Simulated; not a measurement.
# TiAl₃: a changed input and its effect

System: TiAl₃ (Pm-3m, 4 atoms in the cell).
Method of run A: DFT PBEsol, scalar-relativistic, plane waves, PAW, no spin polarisation.

The structure derives from a Materials Project entry. Text and figures count atoms from 1; the logs count them from 0 in places.

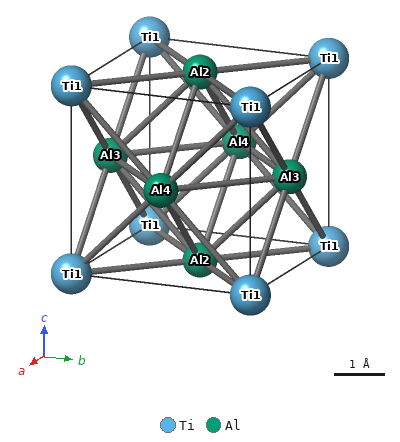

Fig. 1: The structure (ball-and-stick view of the cell of the calculation, seen slightly off an axis; atoms are numbered from 1 in the order of the input). Near neighbours in the crystal (not all of them lie inside the picture): Ti has 12 Al at 2.80 Å; Al has 8 Al at 2.80 Å and 4 Ti at 2.80 Å.

### Input file, run A
```yaml
crystal:
  lattice:
    - [3.95567125, 0.0, 0.0]
    - [0.0, 3.95567125, 0.0]
    - [0.0, 0.0, 3.95567125]
  atoms:
    - { symbol: Ti, position: [0.0, 0.0, 0.0] }
    - { symbol: Al, position: [0.5, 0.5, 0.0] }
    - { symbol: Al, position: [0.5, 0.0, 0.5] }
    - { symbol: Al, position: [0.0, 0.5, 0.5] }
basis:
  ecutwfc: 500
  fft_grid_basis: typed
kpoints:
  mp_grid: { grid: [8, 8, 8] }
hamiltonian:
  xc: pbesol
  pseudopotentials: { kind: paw }
scf:
  occupations: { method: gaussian, width: 0.05 }
output:
  forces: true
  stress: true
  eigenvalues: true
  bader: true
  write_density: true
  volumetric_format: npy
  elf: true
```

Launched with:
```bash
dft run input.yaml --threads 2 --pin off --max-ram 4096MiB --backend cpu --events-out ev --progress --plain --runs-dir out
```

Hardware: 2 threads of Arm Neoverse V1, 24 GiB of memory available, shared host.

### Output, shortened to warnings, some set-up lines, iterations and results (run A)
```
Basis set: ecut = 500 eV, 1575 PW (Γ), exchange–correlation on 60×60×60 points (8 copies of the dense FFT grid, shifted against one another)
Symmetry: 48 space group operations
k-points: 35 of 512
Initial density: superposition of atomic densities (neutral atoms: chi_scale 0, normalization atom), corrected by the library's trained network
[...]
SCF iter   1: F=—  HF=-4049.054671 eV  |F-HF|=—  |Δ(HF+E_count)|=         —  Δρ=3.30e-3  dr2=5.96e-3  ethr=1.77e-3  ⟨swp⟩=5.6  Hψ=3036  notcnv=0
SCF iter   2: F=—  HF=-4049.053110 eV  |F-HF|=—  |Δ(HF+E_count)|=   1.56e-3  Δρ=1.75e-3  dr2=2.17e-3  ethr=2.84e-5  ⟨swp⟩=2.1  Hψ=955  notcnv=0  defer=9
SCF iter   3: F=—  HF=-4049.052557 eV  |F-HF|=—  |Δ(HF+E_count)|=   5.53e-4  Δρ=2.75e-4  dr2=7.79e-5  ethr=1.03e-5  ⟨swp⟩=2.9  Hψ=954  notcnv=0  defer=9
SCF iter   4: F=—  HF=-4049.052498 eV  |F-HF|=—  |Δ(HF+E_count)|=   5.88e-5  Δρ=3.33e-5  dr2=7.07e-7  ethr=3.71e-7  ⟨swp⟩=2.2  Hψ=702  notcnv=0  defer=9
SCF iter   5: F=-4049.052498 eV  HF=-4049.052498 eV  |F-HF|=1.84e-8  |Δ(HF+E_count)|=   7.93e-8  Δρ=7.86e-6  dr2=4.48e-8  ethr=3.37e-9  ⟨swp⟩=2.0  Hψ=657  notcnv=0  defer=9
SCF iter   6: F=-4049.052498 eV  HF=-4049.052498 eV  |F-HF|=4.57e-10  |Δ(HF+E_count)|=   1.17e-8  Δρ=1.26e-6  dr2=9.22e-10  ethr=2.14e-10  ⟨swp⟩=3.1  Hψ=1826  notcnv=0
SCF 1 converged in 6 iterations: F = -4049.052498 eV  dr2 = 9.22e-10
SCF converged after 6 iterations
Free energy (F): -4049.052498 eV
Harris-Foulkes:  -4049.052498 eV  (|F-HF|=4.57e-10)
Internal energy: -4049.047682 eV  (E = F + TS)
E sigma→0 (E₀):  -4049.050090 eV
Entropy (-TS):   -0.004816 eV (-1.204 meV/atom)
Fermi energy:    10.372591 eV
--- Per-component energies (eV) ---
  E_band       = -146.760433
  E_kinetic    = 345.731040
  E_local      = -1185.604638  (includes V_loc(G=0)·N_el)
  E_nonlocal   = 42.086007
  E_hartree    = 522.848426
  E_xc         = -216.819347
  E_vxc        = -211.470942  (∫ρ·V_xc dr)
  E_paw        = -2388.129877  (= ΣΔE_a)
  E_vpaw       = -183.198412  (= ΣTr[D̂ρ^β])
  E_aug_tail   = 0.000088  (compensation charges beyond the density's cutoff)
  E_ewald      = -1169.356182
  E_core_change = 0.196801  (= ΣΔE_core)
  E_smearing   = -0.004816  (= −TS)
  E_closure    = -0.000000  (closes the sum)
  Σ components = -4049.052498   (vs F -4049.052498, Δ=0.00e0)
--- Forces (eV/Å), atoms counted from 1 ---
  atom   1  Ti    -0.00000000     0.00000000     0.00000000
  atom   2  Al     0.00000000    -0.00000000     0.00000000
  atom   3  Al    -0.00000000    -0.00000000     0.00000000
  atom   4  Al     0.00000000     0.00000000     0.00000000
  max |Σ_I F_I| component: 4.60e-31 eV/Å
--- Stress (GPa, compression-positive) ---
       -0.582319       0.000000       0.000000
       -0.000000      -0.582319       0.000000
        0.000000       0.000000      -0.582319
  P = ⅓ Tr σ = -0.5823 GPa (-5.823 kbar)
--- Bader charges: 4 sites ---
  site symbol  charge [e]  shift [e]
     0     Ti      0.7001     0.0000
     1     Al     -0.2334     0.0000
     2     Al     -0.2334     0.0000
     3     Al     -0.2334     0.0000
  estimated error of the sums over rays = 2.6e-4 e
```

For run B the input was changed thus:
```diff
-  xc: pbesol
+  xc: hse06
-  elf: true
```

How does run B compare with run A?

The total energies belong to different methods, so their difference says nothing on which is more stable or more accurate. The pressure goes from −0.58 to 0.10 GPa. The functional changes from PBEsol to HSE06. The SCF takes 23 iterations against 6. On the same kind of shared host run B took about 13 times as long.

### Output, shortened to warnings, some set-up lines, iterations and results (run B)
```
Warning: output.stress: scf.convergence.dr2_threshold = 1e-7 eV (the SCF's general default) is looser than the 4e-10 eV advised for a printed stress (1e-10 eV for each atom of the cell: 4). What an SCF threshold leaves in a stress goes as its square root, and in the free energy as the threshold itself, and one threshold admits the most on a small cell: of the crystals measured, under no hybrid …
Warning: output.stress: scf.exx.energy_threshold = 1e-6 eV is looser than the 4e-8 eV advised for a stress under a hybrid functional (1e-8 eV for each atom of the cell: 4). Every SCF of the exchange loop can meet its threshold on dr2 while the loop round them stops early: no threshold on dr2 bounds what that leaves in the stress. Set scf.exx.energy_threshold to 4e-8 eV or tighter. The threshold …
Basis set: ecut = 500 eV, 1575 PW (Γ), exchange–correlation on 60×60×60 points (8 copies of the dense FFT grid, shifted against one another)
Symmetry: 48 space group operations
k-points: 35 of 512
Initial density: superposition of atomic densities (neutral atoms: chi_scale 0, normalization atom), corrected by the library's trained network
[...]
SCF iter   1: F=—  HF=-4113.632410 eV  |F-HF|=—  |Δ(HF+E_count)|=         —  Δρ=2.20e-3  dr2=5.63e-3  ethr=1.77e-3  ⟨swp⟩=8.5  Hψ=2780  notcnv=0
SCF iter   2: F=—  HF=-4113.632942 eV  |F-HF|=—  |Δ(HF+E_count)|=   5.32e-4  Δρ=1.23e-3  dr2=1.65e-3  ethr=2.68e-5  ⟨swp⟩=5.4  Hψ=1603  notcnv=0  defer=7
SCF iter   3: F=—  HF=-4113.632794 eV  |F-HF|=—  |Δ(HF+E_count)|=   1.48e-4  Δρ=1.81e-4  dr2=2.08e-5  ethr=3.61e-7  ⟨swp⟩=4.9  Hψ=2338  notcnv=0
SCF iter   4: F=—  HF=-4113.632790 eV  |F-HF|=—  |Δ(HF+E_count)|=   3.86e-6  Δρ=5.14e-5  dr2=1.81e-6  ethr=9.90e-8  ⟨swp⟩=2.3  Hψ=917  notcnv=0  defer=1
SCF iter   5: F=—  HF=-4113.632790 eV  |F-HF|=—  |Δ(HF+E_count)|=   1.28e-7  Δρ=1.43e-5  dr2=2.27e-7  ethr=8.60e-9  ⟨swp⟩=4.0  Hψ=1125  notcnv=0
[... 16 lines ...]
SCF iter   2: F=—  HF=-4114.159443 eV  |F-HF|=—  |Δ(HF+E_count)|=   1.03e-6  Δρ=2.91e-5  dr2=1.13e-6  ethr=3.01e-8  ⟨swp⟩=3.1  Hψ=971  notcnv=0
SCF iter   3: F=—  HF=-4114.159444 eV  |F-HF|=—  |Δ(HF+E_count)|=   1.25e-6  Δρ=1.16e-5  dr2=6.00e-8  ethr=3.61e-9  ⟨swp⟩=4.3  Hψ=1431  notcnv=0
SCF iter   4: F=—  HF=-4114.159445 eV  |F-HF|=—  |Δ(HF+E_count)|=   7.36e-8  Δρ=4.70e-6  dr2=1.88e-8  ethr=2.57e-10  ⟨swp⟩=4.5  Hψ=1446  notcnv=0  defer=2
SCF iter   5: F=-4114.159444 eV  HF=-4114.159445 eV  |F-HF|=8.51e-9  |Δ(HF+E_count)|=   2.04e-9  Δρ=2.73e-6  dr2=9.36e-9  ethr=8.36e-11  ⟨swp⟩=3.8  Hψ=1122  notcnv=0  defer=14
SCF 3 converged in 5 iterations: F = -4114.159444 eV  dr2 = 9.36e-9
  Residual-converged pass: ⟨swp⟩=3.0  Hψ=1101  notcnv=0  max |occ|·‖R‖ = 2.2e-6 eV (tolerance 2.4e-6 eV)  dr2=9.41e-9  dr2_onsite=4.65e-10  max |Δocc| = 1.3e-10
hybrid outer 2: dexx = +1.612e-6 eV, tail = 3.16e-8 eV, Δε = 5.03e-3 eV (about 1.55e-4 eV left of the loop's levels)
hybrid SCF converged: 2 outer / 15 inner (+8 warm-up), last move |dexx| = 1.61e-6 eV, tail = 3.16e-8 eV
Stability not checked: this state was not tested for a lower state beside it, because the functional holds exact exchange (a hybrid, or Hartree-Fock), whose exchange loop this test does not read (fock_operator; see scf.lower_state_search)
Free energy (F): -4114.159444 eV
Frozen-core exchange: fock
Harris-Foulkes:  -4114.159444 eV  (|F-HF|=8.51e-9)
Internal energy: -4114.154878 eV  (E = F + TS)
E sigma→0 (E₀):  -4114.157161 eV
Entropy (-TS):   -0.004567 eV (-1.142 meV/atom)
Fermi energy:    10.616575 eV
--- Per-component energies (eV) ---
  E_band       = -183.082560
  E_kinetic    = 346.092470
  E_local      = -1175.676661  (includes V_loc(G=0)·N_el)
  E_nonlocal   = 37.266681
  E_hartree    = 517.271809
  E_xc         = -178.572140
  E_vxc        = -171.797404  (∫ρ·V_xc dr)
  E_exx        = -50.114063  (= α·E_x^exact, valence–valence)
  E_paw        = -2440.760399  (= ΣΔE_a)
  E_vpaw       = -153.287403  (= ΣTr[D̂ρ^β])
  E_aug_tail   = 0.000090  (compensation charges beyond the density's cutoff)
  E_ewald      = -1169.356182
  E_core_change = -0.306482  (= ΣΔE_core)
  E_smearing   = -0.004567  (= −TS)
  E_closure    = 0.000001  (closes the sum)
  Σ components = -4114.159444   (vs F -4114.159444, Δ=0.00e0)
--- Forces (eV/Å), atoms counted from 1 ---
  atom   1  Ti    -0.00000000     0.00000000     0.00000000
  atom   2  Al    -0.00000000    -0.00000000    -0.00000000
  atom   3  Al    -0.00000000    -0.00000000     0.00000000
  atom   4  Al     0.00000000    -0.00000000    -0.00000000
  max |Σ_I F_I| component: 7.56e-31 eV/Å
--- Stress (GPa, compression-positive) ---
        0.103349       0.000000       0.000000
        0.000000       0.103349       0.000000
        0.000000       0.000000       0.103349
  P = ⅓ Tr σ = 0.1033 GPa (1.033 kbar)
--- Bader charges: 4 sites ---
  site symbol  charge [e]  shift [e]
     0     Ti      0.8028     0.0000
     1     Al     -0.2676     0.0000
     2     Al     -0.2676     0.0000
     3     Al     -0.2676     0.0000
  estimated error of the sums over rays = 2.8e-4 e
```

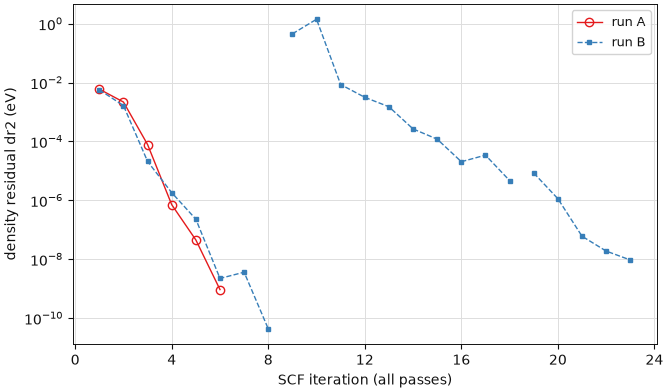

Fig. 2: Convergence of the two runs: density residual dr2 against the SCF iteration. A break in a curve parts two SCF passes. Run A takes 6 iterations in all, and run B takes 23.

### The two runs side by side

| quantity | run A | run B |
| --- | --- | --- |
| outcome | converged | converged |
| free energy per atom (eV) | −1012.2631 | −1028.5399 |
| energy per atom, smearing taken to zero (eV) | −1012.2625 | −1028.5393 |
| gap on the mesh (eV) | 0.00 | 0.00 |
| pressure (GPa) | −0.58 | 0.10 |
| largest force (eV/Å) | 0.000 | 0.000 |
| SCF iterations | 6 | 23 |
| irreducible k-points | 35 | 35 |
| plane waves at Γ | 1575 | 1575 |
| wall time (shared host) | 9.9 s | 2.2 min |

For run B: Warnings: the exchange loop's threshold is looser than advised for the stress; the SCF threshold is looser than advised for the printed stress.
